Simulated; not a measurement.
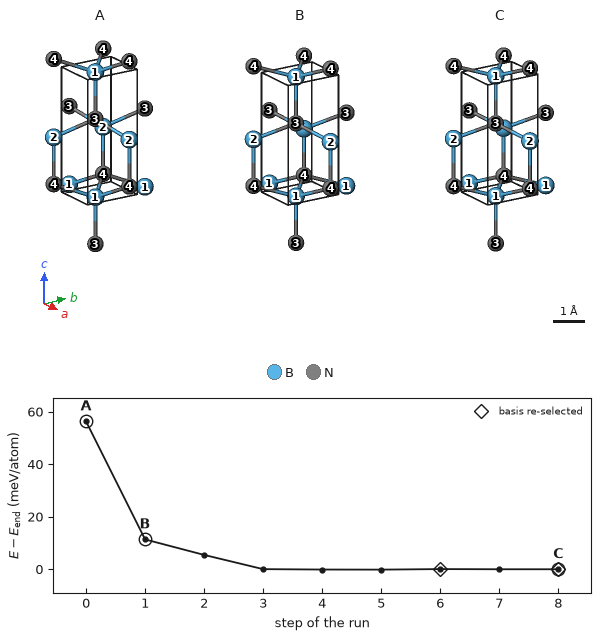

Frames of a relaxation of a crystal of BN (set up in P6_3mc) (coarse preliminary run), marked on the history of the run. A ball-and-stick model of the cell of the calculation, seen slightly off an axis.

Case: input drawn at random.

Computed with an electronic-structure code, DFT LDA, scalar-relativistic, plane waves, PAW. (plane-wave cutoff 420 eV; k-point mesh 3 × 3 × 1; occupations gaussian; smearing width 0.0025 eV; no spin polarisation; cell and atoms relaxed; force threshold 0.01 eV/Å; at most 10 steps)

Question: Describe the path.

Answer: The energy falls by 56.3 meV per atom in 6 accepted moves (8 points after the start). With the target pressure of -3 GPa, the enthalpy E + pV changes by −53.9 meV per atom. The largest force component goes from 1.4 to under 0.0001 eV/Å. Pressure: −9.25 GPa at the start and −3.00 GPa at the end. The SCF was repeated twice at an unchanged geometry on a basis and grid sized afresh for the cell, which shifted the energy by 0.2 meV per atom at most. The largest moves relative to the cell, 0.043 Å, are those of B1, B2, N3 and N4. N4 goes along −c. Largest moves by element: N 0.043 Å, B 0.043 Å. The drawn cell changes as follows: a = b 2.554 → 2.579 Å (+1.0 %), c 4.227 → 4.055 Å (−4.1 %); the volume changes by −2.2 %. Among the contacts that change: B1–N3 1.583 → 1.604 Å, B1–N4 1.567 → 1.548 Å. Among the angles between lasting bonds that change: N3–B1–N4 109.8° → 105.9°, B1–N3–B2 109.8° → 105.9°, N4–B1–N4 109.1° → 112.8°. The space group stays P6_3mc (No. 186). Energy changes below include the shifts from bases selected anew. From step 0 to 1: B and N atoms move most (0.03 Å), volume −0.9 %, energy −45.0 meV per atom. From step 1 to 8: volume −1.3 %, energy −11.4 meV per atom.

```
step  E − E(0), meV/atom  largest force component, eV/Å  pressure, GPa  volume, Å³/atom                      note
   0                0.00                         1.3644          -9.25            5.969                          
   1              -44.95                         0.7453          -7.08            5.913                          
   2              -50.86                         0.5652          -5.57            5.887                          
   3              -56.28                         0.1524          -2.36            5.834                          
   4              -56.43                         0.0097          -3.09            5.842                          
   5              -56.46                         0.0003          -3.00            5.841                          
   6              -56.26                         0.0037          -3.15            5.841  same geometry, new basis
   7              -56.32                         0.0001          -3.00            5.838                          
   8              -56.32                         0.0000          -3.00            5.838  same geometry, new basis
```

Time and hardware: the LDA cell relaxation behind this (4 atoms in its input) took 9.8 s of wall time on one thread (processor not recorded). The command was `dft run input.yaml --threads 1 --pin off --max-ram 1331MiB --backend cpu --events-out ev --progress --plain --runs-dir out`. The program was a development build.
